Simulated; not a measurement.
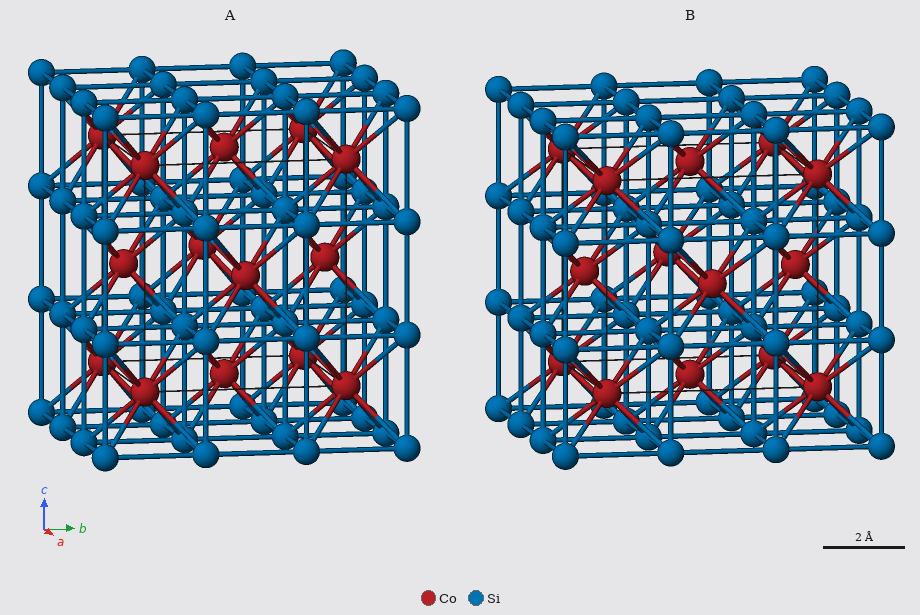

Two geometries of solid CoSi2 (set up in Fm-3m): one is the relaxed structure, the other was perturbed away from it. The picture is a ball-and-stick view of the conventional cell (2 times the calculation's cell), seen slightly off an axis. Lengths and directions refer to the drawn axes.

All numbers below come from DFT PBE, scalar-relativistic, plane waves, PAW. Settings: plane-wave cutoff 420 eV; k-point mesh 10 × 10 × 8; occupations gaussian; smearing width 0.1 eV; no spin polarisation.

Question: Which one is perturbed?

Answer: Structure A is the perturbed one. Biaxial strain in the a–b plane, −4.5 %, is applied. The c axis and the atoms are relaxed. Energy change: +34.3 meV per atom. Pressure: 0.0 GPa before, 6.4 GPa after. The principal stresses (compression positive) are 0.0 GPa along c and 9.5 GPa across it. Cell: a = b 5.360 → 5.119 Å (−4.5 %), c 5.360 → 5.705 Å (+6.4 %). Volume −2.9 %. No atom moves by more than 0.005 Å relative to the cell. Near-neighbour distances before and after: Si–Si 2.680 → 2.559 to 2.852 Å, Co–Si 2.321 → 2.304 Å. The space group (tolerance 0.01 Å) goes from Fm-3m (No. 225) to I4/mmm (No. 139).

Wall-clock times with 6 atoms in the input, where recorded: PBE single point, 13 s; PBE cell relaxation, 1.7 min. They ran on one thread of Arm Neoverse V2. Each time covers all that its run computed. The hosts were shared with other jobs. The program was a development build.
